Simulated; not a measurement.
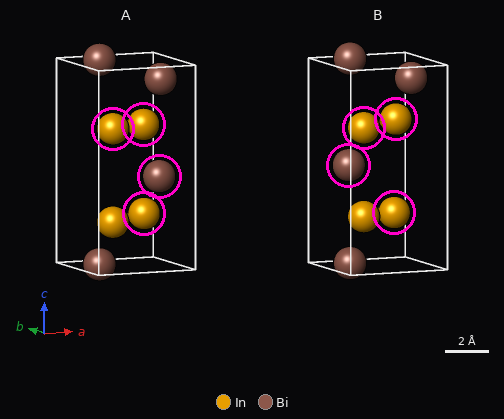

The two relaxed end points of a path for a defect cell of composition In$_{4}$Bi$_{3}$ with a Bi vacancy (7 atoms in the cell). The picture is a spheres-only view of the simulation cell (origin moved), seen slightly off an axis. The atoms that move most are ringed.

Computed with DFT, PAW plane waves, PBE.

Input
```yaml
crystal:
  lattice:
    - [4.928785, 0.0, 0.0]
    - [0.0, 4.928785, 0.0]
    - [0.0, 0.0, 9.62042]
  atoms:
    - { symbol: In, position: [0.00120645, 0.00061531, 0.00075593] }
    - { symbol: In, position: [0.4909243, 0.49939286, 0.00082426] }
    - { symbol: Bi, position: [-0.00183669, 0.50350481, 0.19354891] }
    - { symbol: In, position: [-0.00275708, -0.00044038, 0.50170971] }
    - { symbol: In, position: [0.49818151, 0.49961105, 0.50164331] }
    - { symbol: Bi, position: [-0.00374453, 0.49788961, 0.69605214] }
    - { symbol: Bi, position: [0.50186496, -0.00212958, 0.80193991] }
kpoints:
  mp_grid: { grid: [3, 3, 2] }
magnetization:
  spin_polarized: false
scf:
  occupations: { method: gaussian, width: 0.1 }
hamiltonian:
  pseudopotentials: { kind: paw }
  xc: pbe
basis:
  ecutwfc: 420
neb:
  images: 5
  relax_end_points: true
  climbing: true
  f_tol: 0.05
  max_iterations: 40
  order_check: false
  final_atoms:
    - { symbol: In, position: [0.00120645, 0.00061531, 0.00075593] }
    - { symbol: In, position: [0.4909243, 0.49939286, 0.00082426] }
    - { symbol: Bi, position: [-0.50078402, 0.99881352, 0.30312042] }
    - { symbol: In, position: [-0.00275708, -0.00044038, 0.50170971] }
    - { symbol: In, position: [0.49818151, 0.49961105, 0.50164331] }
    - { symbol: Bi, position: [-0.00374453, 0.49788961, 0.69605214] }
    - { symbol: Bi, position: [0.50186496, -0.00212958, 0.80193991] }
```

Command:
```bash
dft run input.yaml --threads 4 --pin off --max-ram 8192MiB --backend cpu --events-out ev --progress --plain --runs-dir out
```

> What barrier does the band find between them, and by what path?

The barrier is about 0.282 eV in both directions, with image 3 at the top; the ends have the same energy. A Bi atom travels furthest, 3.25 Å from end to end, roughly along [−1 1 0], on a path that bends up to 0.55 Å away from the straight line. At the highest image its nearest neighbour (In) is 3.09 Å away, against 3.12 Å at the start, and the surrounding atoms stand up to 1.10 Å off the mean of their end positions. The band converged in 18 iterations, with a climbing image at the top.

Energies of the converged images:

| image | path (Å) | E (eV) |
| --- | --- | --- |
| 0 | 0.00 | 0.000 |
| 1 | 1.06 | 0.015 |
| 2 | 2.12 | 0.157 |
| 3 | 3.18 | 0.282 |
| 4 | 4.11 | 0.188 |
| 5 | 5.03 | 0.026 |
| 6 | 5.95 | 0.000 |

The geometry at the top of the path:

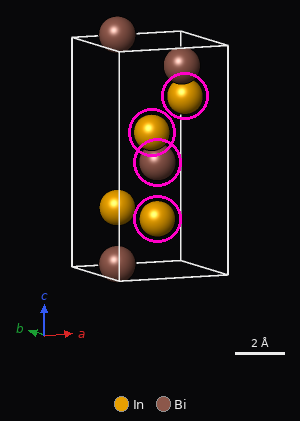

Limits of the set-up: the k-point mesh may be coarse for a cell with partly filled bands; the periodic images lie only 4.9 Å apart, so the values are limited by the cell's size.

The run behind this (7 atoms in its input) took 2.1 min of wall time on 4 threads of AMD EPYC 9R45 (Zen 5), with a peak memory of 1.4 GiB. The host was shared with other jobs. The program was a development build.
